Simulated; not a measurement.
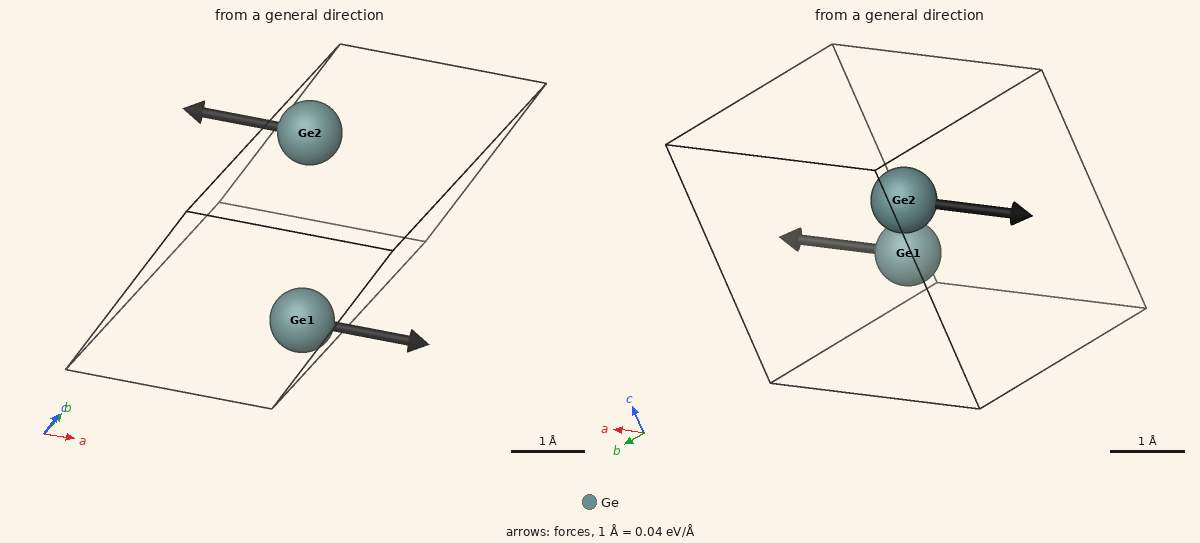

Structure drawing (spheres-only), viewed from two general directions. Lines trace the edges of the cell (the run's own, in a reduced setting). The arrows are the computed forces on the atoms.

System: Ge. Theory: DFT PBEsol, scalar-relativistic, plane waves, PAW. Numerical settings: wavefunction cutoff 420 eV, k-points about 0.13 Å⁻¹ apart, Gaussian smearing of 0.15 eV, no spin polarisation.

Q: Has this structure been optimised to equilibrium?

A: No. The atoms still feel forces of up to about 0.055 eV/Å, above a usual threshold of 0.01 to 0.03 eV/Å.

Q: Which atom carries the strongest force?

A: Ge1 and Ge2, about 0.055 eV/Å.

Provenance: a structure listed in the Materials Project. The cell was then strained or its atoms displaced on purpose. It went into a calculation with the program.

Time and hardware: the PBEsol single point behind this (2 atoms in its input) took 15 s on one thread of Intel Xeon 6975P-C (Granite Rapids), with a peak memory of 0.88 GiB. The host was shared, and the program was a development build.
